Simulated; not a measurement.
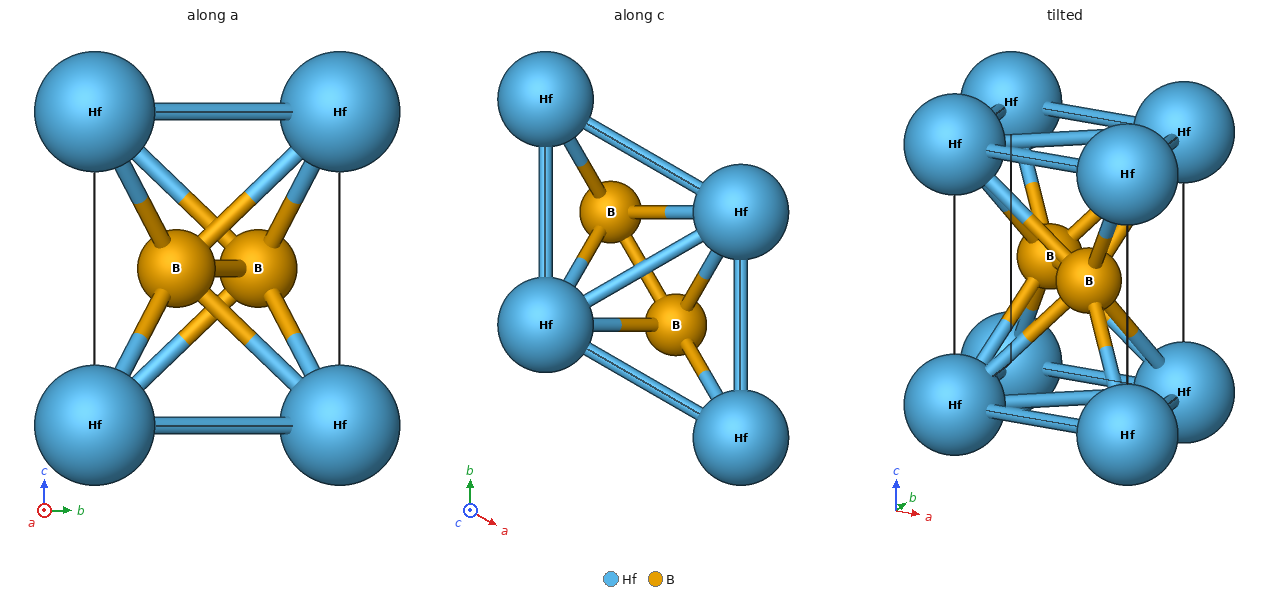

Ball-and-stick drawing of the structure, looking along the a axis, along the c axis and slightly off an axis. One conventional unit cell is outlined, and atoms on its boundary appear in each equivalent place.

Unit-cell dimensions: a = 3.15 Å, b = 3.15 Å, c = 3.49 Å, α = 90.00°, β = 90.00°, γ = 120.00°.

Contacts drawn as bonds: B–B up to 1.95 Å, B–Hf up to 3.17 Å, Hf–Hf up to 3.22 Å (cut-off distances).

### What is the formula unit?

HfB2. The cell holds 1 Hf, 2 B, counting shared atoms by their share.

### Which space group does it belong to?

P6/mmm (No. 191), with Hf on 1a and B on 2d.

### Which known structure type is this?

AlB₂ type.

### What kind of network do the bonds form?

The bonds build a three-dimensional framework.

The model was built from a structure as deposited in the Crystallography Open Database. Earlier steps of the study, as a rule a relaxation of our own, may have changed the cell and positions, so they can lie some per cent off the listed ones. An electronic-structure calculation with the program was run on it.
